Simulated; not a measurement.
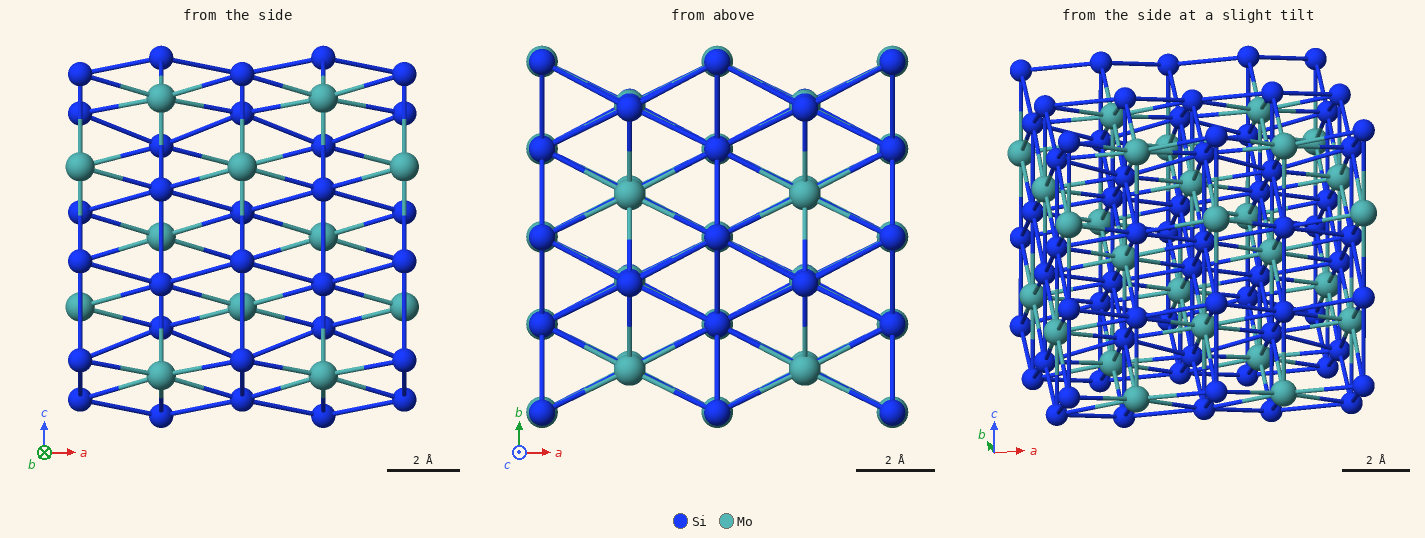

A ball-and-stick picture of a periodic slab, seen from the side, from above and from the side at a slight tilt. The surface normal points up in side views; the vacuum is left out. 2×2 cells are drawn in the plane, with atoms at the edges repeated.

The cell holds 12 Si, 5 Mo. The slab was cut from bulk Si2Mo (I4/mmm).

Give the thickness from the bottom atom to the top atom.

About 10 Å from the lowest to the highest atom.

What is the orientation of the surface?

(1 1 2).

Its origin is a structure as deposited in the Crystallography Open Database, from which, or from its relaxed cell, a slab was cut. The atoms were relaxed in a fixed cell with DFT PBEsol, scalar-relativistic, plane waves, PAW.

The PBEsol relaxation behind this (17 atoms in its input) took 3.5 min of wall time on 2 threads of Intel Xeon 6975P-C (Granite Rapids), with a peak memory of 1.2 GiB. The host was shared, so the time is rough. The program was a development build.
